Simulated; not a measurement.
# Field-gradient calculation, with input and output: WO$_{2}$ (part 1 of 2)

WO$_{2}$ (12 atoms in the cell), computed with DFT, PBE, plane waves, PAW, spin-polarised.

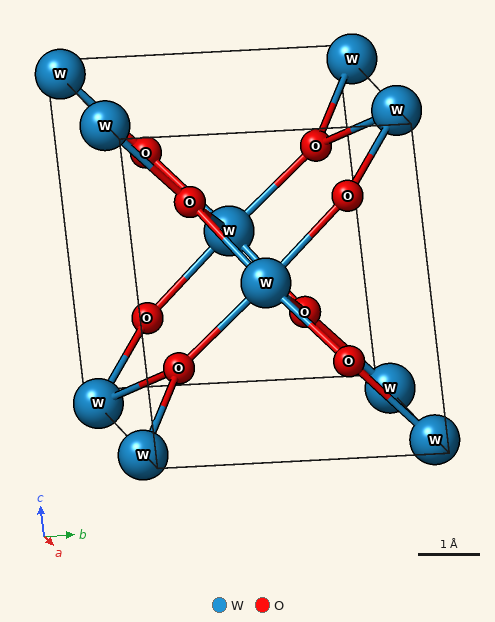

Figure 1. The structure (ball-and-stick view of the cell of the calculation, seen slightly off an axis). Near neighbours in the crystal (not all of them lie inside the picture): W has 6 O at 1.96 to 2.08 Å and 1 W at 2.49 Å; O has 3 W at 1.96 to 2.08 Å.

### The input
```yaml
crystal:
  lattice:
    - [5.5769, 0.0, 0.0]
    - [0.0, 4.8986, 0.0]
    - [-2.8900489352, 0.0, 4.8716572655]
  atoms:
    - { symbol: W, position: [0.2303579993, 0.9932841445, 0.0143829448], spin: 2.0 }
    - { symbol: W, position: [0.7696420007, 0.4932841445, 0.4856170552], spin: 2.0 }
    - { symbol: W, position: [0.7696420007, 0.0067158555, 0.9856170552], spin: 2.0 }
    - { symbol: W, position: [0.2303579993, 0.5067158555, 0.5143829448], spin: 2.0 }
    - { symbol: O, position: [0.1133775282, 0.2200576009, 0.235094299] }
    - { symbol: O, position: [0.8866224718, 0.7200576009, 0.264905701] }
    - { symbol: O, position: [0.8866224718, 0.7799423991, 0.764905701] }
    - { symbol: O, position: [0.1133775282, 0.2799423991, 0.735094299] }
    - { symbol: O, position: [0.3906056054, 0.6985576317, 0.2979090943] }
    - { symbol: O, position: [0.6093943946, 0.1985576317, 0.2020909057] }
    - { symbol: O, position: [0.6093943946, 0.3014423683, 0.7020909057] }
    - { symbol: O, position: [0.3906056054, 0.8014423683, 0.7979090943] }
magnetization:
  spin_polarized: true
kpoints:
  mp_grid: { grid: [6, 5, 5] }
scf:
  occupations: { method: fermi_dirac, width: 0.05 }
  lower_state_search: standard
  n_extra_bands: 32
hamiltonian:
  xc: pbe
  pseudopotentials: { kind: paw, frozen_core: stored }
output:
  forces: true
  stress: true
  populations: true
  efg: { quadrupole_moments_barn: { O: -0.02558 } }
```

Hardware: 1 thread of AMD EPYC (Zen 4), 64 GiB of memory available, shared host.

Command:
```bash
dft run input.yaml --threads 1 --pin off --max-ram 3072MiB --backend cpu --events-out ev --progress --plain --runs-dir out
```

### Log
```
scf.n_extra_bands = 32 over 52 filled bands (N_el = 104.0): the run solves 84 bands
W: output.efg is read without spin–orbit coupling, which moves field gradients at and beside such atoms by some per cent and up to a factor of two; PAW files take it under magnetization.noncollinear and magnetization.spin_orbit
Engine: dft, x86_64-unknown-linux-gnu
Pseudopotentials: kind: paw
Pseudopotential: W, paw, valence charge 14, recommended cutoff 420 eV (normal), W.paw
Pseudopotential: O, paw, valence charge 6, recommended cutoff 420 eV (normal), O.paw
Functional definition: PBE
  parameter kappa = 0.804
  parameter beta = 0.06672455060314922
  exchange = pbe_x(kappa = kappa, mu = beta*pi^2/3)
  correlation = pbe_c(beta = beta)
Crystal: 12 atoms, lattice volume = 133.089 Å³
Basis set: ecut = 420 eV, 2615 PW (Γ), exchange–correlation on 80×72×80 points (8 copies of the dense FFT grid, shifted against one another)
Bands: 84, of which v1, the nominal top of the filled ones, is band 52 counted from 1 (51 counted from 0)
Symmetry: 4 space group operations
Space group: P21/c (ITA 14), of the structure as read, at distance tolerance 5.1e-5 Å
Magnetic group: BNS 14.75 (UNI 82), of the structure as read, at distance tolerance 5.1e-5 Å
k-points: 48 of 150
Non-local potential: W, projectors of the file, l = 0: 3, l = 1: 2, l = 2: 2, l = 3: 1
Non-local potential: O, projectors of the file, l = 0: 2, l = 1: 2, l = 2: 1
PAW form: soft (Blöchl's): semilocal exchange-correlation on the pseudo side does not see the compensation charge
PAW one-centre angular grid: W, 590 points (default); XC on 64 Gauss nodes
PAW one-centre angular grid: O, 110 points (default); XC on 64 Gauss nodes
Initial density: superposition of atomic densities (chi_scale 0.1, normalization cell, long waves kept (reshape's long-wave potential 0.00 eV rms))
Starting moments: Σ|m| = 8 μB on 4 of 12 sites
Initial wavefunctions: pseudopotential atomic-orbital guess
Functional: x = pbe(κ = 0.804, μ = 0.2195149727645171), c = pbe(β = 0.06672455060314922)
SCF iter   1: F=—  HF=-46087.152180 eV  |F-HF|=—  |Δ(HF+E_count)|=         —  Δρ=8.36e-2 (↑8.36e-2 ↓6.75e-2)  dr2=1.84e1  dr2_m=2.75e0  M=0.274 μB ∫|m|=0.748 μB  β_m=0.30  ethr=3.10e-3  ⟨swp⟩=6.0  Hψ=35302  notcnv=0  defer=7
Mixer restart at iter 1: flushing history
preconditioner: auto → Kerker (q_TF=auto, 2.618 Å⁻¹)  [metal: Δε(μ)=0.021 eV  Ē_g=16.877 eV  σ=0.050 eV  W_gap=0.10  n_scr=44 (ndim 8)  ℏωp=27.3 eV  f_vac=0.000  D(μ)=2.01/eV (n_scr^D=8)]
spin=Collinear: Kerker preconditioning applied to the charge; magnetization (m = ρ↑ − ρ↓) channel mixes plain (no charge-response kernel on spin).
SCF iter   2: F=—  HF=-46083.442312 eV  |F-HF|=—  |Δ(HF+E_count)|=    3.71e0  Δρ=5.25e-2 (↑5.25e-2 ↓4.16e-2)  dr2=5.77e0  dr2_m=1.39e0  M=0.186 μB ∫|m|=0.595 μB  β_m=0.49  ethr=3.10e-3  ⟨swp⟩=2.3  Hψ=12276  notcnv=0  defer=2275
SCF iter   3: F=—  HF=-46081.775423 eV  |F-HF|=—  |Δ(HF+E_count)|=    1.67e0  Δρ=1.56e-2 (↑1.46e-2 ↓1.56e-2)  dr2=4.61e-1  dr2_m=1.05e-1  M=0.067 μB ∫|m|=0.270 μB  β_m=0.71  ethr=3.10e-3  ⟨swp⟩=2.5  Hψ=12786  notcnv=0  defer=2283
SCF iter   4: F=—  HF=-46081.876979 eV  |F-HF|=—  |Δ(HF+E_count)|=   1.02e-1  Δρ=2.57e-3 (↑2.54e-3 ↓2.57e-3)  dr2=6.31e-2  dr2_m=9.71e-4  M=0.006 μB ∫|m|=0.055 μB  β_m=0.86  ethr=4.43e-4  ⟨swp⟩=3.0  Hψ=13184  notcnv=0  defer=2286
SCF iter   5: F=—  HF=-46081.878772 eV  |F-HF|=—  |Δ(HF+E_count)|=   1.79e-3  Δρ=1.75e-3 (↑1.75e-3 ↓1.68e-3)  dr2=1.49e-2  dr2_m=3.79e-5  M=-0.002 μB ∫|m|=0.005 μB  β_m=0.83  ethr=6.06e-5  ⟨swp⟩=2.6  Hψ=11943  notcnv=0  defer=2286
SCF iter   6: F=—  HF=-46081.879444 eV  |F-HF|=—  |Δ(HF+E_count)|=   6.73e-4  Δρ=8.47e-4 (↑8.45e-4 ↓8.47e-4)  dr2=3.75e-3  dr2_m=1.88e-5  M=-0.002 μB ∫|m|=0.007 μB  β_m=0.80  ethr=1.43e-5  ⟨swp⟩=2.0  Hψ=10642  notcnv=0  defer=2286
SCF iter   7: F=—  HF=-46081.880166 eV  |F-HF|=—  |Δ(HF+E_count)|=   7.22e-4  Δρ=2.63e-4 (↑2.27e-4 ↓2.63e-4)  dr2=3.87e-4  dr2_m=5.79e-6  M=-0.001 μB ∫|m|=0.004 μB  β_m=0.90  ethr=3.60e-6  ⟨swp⟩=2.3  Hψ=10211  notcnv=0  defer=2286
SCF iter   8: F=—  HF=-46081.880480 eV  |F-HF|=—  |Δ(HF+E_count)|=   3.14e-4  Δρ=6.97e-5 (↑6.97e-5 ↓6.30e-5)  dr2=2.77e-5  dr2_m=4.20e-8  M=0.000 μB ∫|m|=0.000 μB  β_m=0.95  ethr=3.72e-7  ⟨swp⟩=2.0  Hψ=10946  notcnv=0  defer=2286
SCF iter   9: F=—  HF=-46081.880437 eV  |F-HF|=—  |Δ(HF+E_count)|=   4.30e-5  Δρ=1.73e-5 (↑1.73e-5 ↓1.57e-5)  dr2=1.70e-6  dr2_m=5.68e-9  M=0.000 μB ∫|m|=0.000 μB  β_m=0.98  ethr=2.67e-8  ⟨swp⟩=2.0  Hψ=10510  notcnv=0  defer=2286
SCF iter  10: F=—  HF=-46081.880438 eV  |F-HF|=—  |Δ(HF+E_count)|=   1.37e-6  Δρ=5.93e-6 (↑5.93e-6 ↓5.30e-6)  dr2=2.04e-7  dr2_m=3.40e-10  M=0.000 μB ∫|m|=0.000 μB  β_m=0.99  ethr=1.63e-9  ⟨swp⟩=2.0  Hψ=11465  notcnv=0  defer=2286
SCF iter  11: F=—  HF=-46081.880438 eV  |F-HF|=—  |Δ(HF+E_count)|=   7.80e-8  Δρ=1.05e-6 (↑1.05e-6 ↓1.05e-6)  dr2=1.20e-8  dr2_m=3.43e-11  M=-0.000 μB ∫|m|=0.000 μB  β_m=0.99  ethr=1.96e-10  ⟨swp⟩=2.0  Hψ=10460  notcnv=0  defer=2286
SCF iter  12: F=-46081.880438 eV  HF=-46081.880438 eV  |F-HF|=1.31e-10  |Δ(HF+E_count)|=   7.26e-9  Δρ=3.87e-7 (↑3.87e-7 ↓3.71e-7)  dr2=1.81e-9  dr2_m=2.68e-12  M=-0.000 μB ∫|m|=0.000 μB  ethr=1.15e-11  ⟨swp⟩=8.9  Hψ=41520  notcnv=0
SCF 1 converged in 12 iterations: F = -46081.880438 eV  dr2 = 1.81e-9
  greatest PAW one-centre occupation: 1.000 electrons in one spin orbital (limit 2), on the W atom at site 3 (counted from 0), in its partial waves of l = 0
```

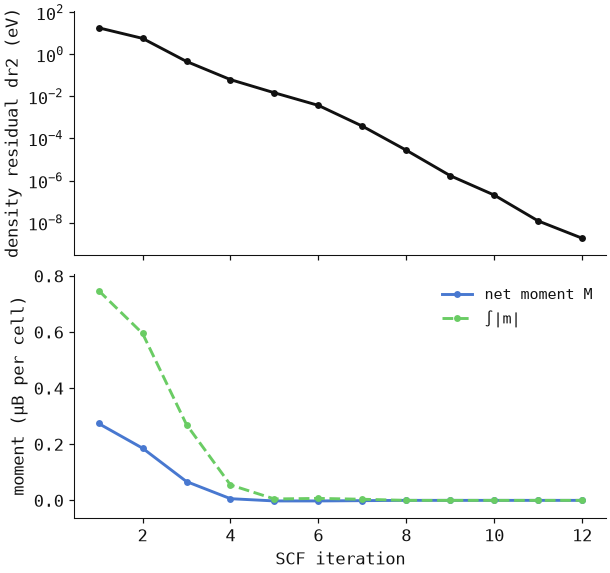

Figure 2. Convergence of the self-consistent field: density residual dr2 and magnetic moment against the SCF iteration. The residual falls at every step. The net moment goes from 0.3 to 0.0 μB per cell, and ∫|m| falls to zero.

```
an SCF from antiferromagnetic starting moments (1.00, 1.00, -1.00, -1.00, 0.00, 0.00, 0.00, 0.00, 0.00, 0.00, 0.00, 0.00 Bohr magnetons, atom by atom) was not made: its moments, laid on the density of the state that the run had reached, fell there by over a half in the first pass, or by over a fifth in the second: that state stands
WARN: the starting moments were not kept: the SCF closed with an absolute magnetisation of 2.3e-6 μB, where they sum to 8 μB in size (4 sites). That is at most 0.1 of that sum. Measured as dr2_m measures the in/out step, that magnetisation stands 3.8e-13 eV from none, at or under the dr2_threshold of 1.0e-7 eV: it is no larger than a step whose dr2_m would equal this threshold. The system may hold no moment; this SCF shows only that its start led to no more than that. To try another start: raise the starting moments (crystal.atoms[].spin, magnetization.per_species, magnetization.initial_magnetization, or on a non-collinear deck that types none of these the spinor_matrix: blocks that start its atoms; where the total moment is fixed, keep their sum and leave initial_magnetization as it is; typed ones take the place of any that the run laid by itself, positive ones on a crystal's lanthanoids without a Hubbard term where scf.initial_density.shell_occupations: [] is typed) or, if the notice of its spin-set hold's release reads "site moments contracting" or "site moments show no strong build", lengthen the hold (scf.mixing.spin_hold: { on: { confirm: 4 } }). Each may lead to a state that holds a moment. A second SCF, from the converged charge density, with the starting moments and any scf.initial_density.shell_occupations laid on it anew, would have followed, and was not run: the deck does not ask for one (magnetization.retry_lost_moments is false, the default). To let it run, set magnetization.retry_lost_moments: true and run the deck again, where that key's refused combinations let it; where memory then withholds it, that run's warning says so.
SCF converged after 12 iterations
Magnetization: -0.0000 μB (52.0000 up, 52.0000 down)
Absolute magnetization: 0.0000 μB (∫|ρ↑−ρ↓|, with the PAW one-centre terms)
Spin contamination: 0.0000 ħ² per cell (⟨S²⟩ above its minimum at these occupations)
Per-site moments (μB) at R_I (Å): [(-8.422384590280081e-8, 0.8090709242230003), (-8.42238459241972e-8, 0.8090709242230003), (-8.422384586190984e-8, 0.8090709242230004), (-8.422384600064024e-8, 0.8090709242230003), (9.316622611091513e-9, 0.8090709242230003), (9.316622483191128e-9, 0.8090709242230004), (9.31662256349224e-9, 0.8090709242230003), (9.316622472897979e-9, 0.8090709242230003), (1.142036783720605e-7, 0.8247683407741191), (1.1420367851744693e-7, 0.8247683407741191), (1.1420367831879462e-7, 0.824768340774119), (1.1420367851898964e-7, 0.8247683407741192)]
Free energy (F): -46081.880438 eV
Harris-Foulkes:  -46081.880438 eV  (|F-HF|=1.31e-10)
Internal energy: -46081.865875 eV  (E = F + TS)
E sigma→0 (E₀):  -46081.873157 eV
Entropy (-TS):   -0.014563 eV (-1.214 meV/atom)
Fermi energy:    14.427364 eV
--- Per-component energies (eV) ---
  E_band       = -678.105358
  E_kinetic    = 3209.643657
  E_local      = -6267.023212  (includes V_loc(G=0)·N_el)
  E_nonlocal   = 384.529867
  E_hartree    = 2242.797249
  E_xc         = -1654.703125
  E_vxc        = -1704.042524  (∫ρ·V_xc dr)
  E_paw        = -35515.802545  (= ΣΔE_a)
  E_vpaw       = -786.827473  (= ΣTr[D̂ρ^β])
  E_aug_tail   = 0.019581  (compensation charges beyond the density's cutoff)
  E_ewald      = -8481.327349
  E_smearing   = -0.014563  (= −TS)
  E_closure    = 0.000000  (closes the sum)
  Σ components = -46081.880438   (vs F -46081.880438, Δ=0.00e0)
```

Run time: the run behind this (12 atoms in its input) took 69 s on one thread of AMD EPYC 9R14 (Zen 4). The machine was shared with other jobs. The program was a development build.
